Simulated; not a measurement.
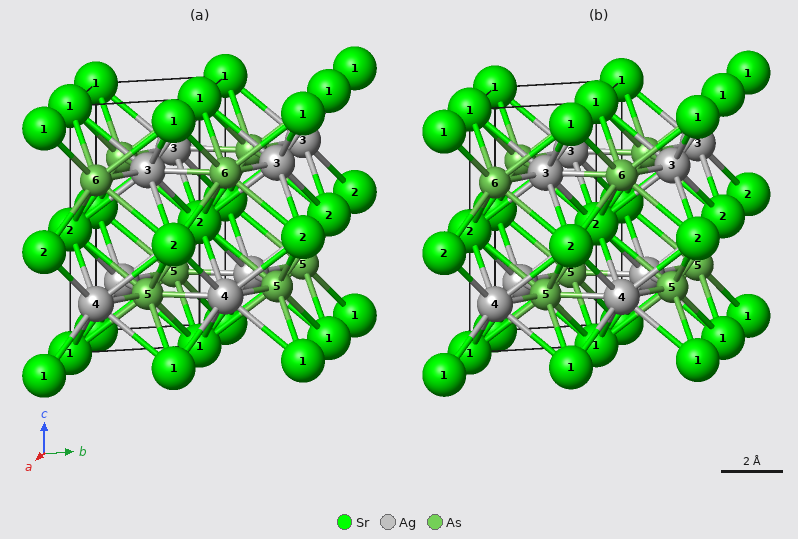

The structure of crystalline SrAgAs (set up in P6_3/mmc) before (left) and after (right) a relaxation, at one scale.

A ball-and-stick model of the cell of the calculation, repeated 2 × 2 × 1 with one cell outlined, seen slightly off an axis.

Case: relaxed functional: LDA.

All numbers below come from DFT LDA, scalar-relativistic, plane waves, PAW.

The input:
```yaml
crystal:
  lattice:
    - [4.5290004097, 0.0, 0.0]
    - [-2.2645002049, 3.9222294086, 0.0]
    - [0.0, 0.0, 8.291]
  atoms:
    - { symbol: Sr, position: [0.0, 0.0, 0.0] }
    - { symbol: Sr, position: [0.0, 0.0, 0.5] }
    - { symbol: Ag, position: [0.3333333333, 0.6666666667, 0.75] }
    - { symbol: Ag, position: [0.6666666667, 0.3333333333, 0.25] }
    - { symbol: As, position: [0.3333333333, 0.6666666667, 0.25] }
    - { symbol: As, position: [0.6666666667, 0.3333333333, 0.75] }
basis:
  ecutwfc: 420
kpoints:
  mp_grid: { grid: [9, 9, 4] }
hamiltonian:
  xc: lda
scf:
  occupations: { method: gaussian, width: 0.1 }
output:
  forces: true
  stress: true
  eigenvalues: true
relax:
  adjacent_minimum: "off"
  f_tol: 0.01
  max_steps: 60
  cell: { stress_tol: 0.05 }
```

> What changed between the two?

No atom moves by more than 0.005 Å relative to the cell. The drawn cell changes as follows: a = b 4.529 → 4.435 Å (−2.1 %), c 8.291 → 8.157 Å (−1.6 %); the volume changes by −5.7 %. Among the contacts that change: Sr1–Ag3 3.337 → 3.273 Å, Sr1–As5 3.337 → 3.273 Å, Ag3–As6 2.615 → 2.561 Å. The space group stays P6_3/mmc (No. 194). The energy falls by 0.100 eV per cell of the calculation in 3 accepted moves (4 points after the start). All forces vanish by symmetry, so only the cell relaxes. Pressure: −3.54 GPa at the start and −0.01 GPa at the end. At 1 point the geometry stayed and the basis and grid were re-selected for the new cell (energy shift of 0.8 meV per cell of the calculation at most each time).

The LDA cell relaxation behind this (6 atoms in its input) took 74 s of wall time on one thread (processor not recorded). The program was a development build.
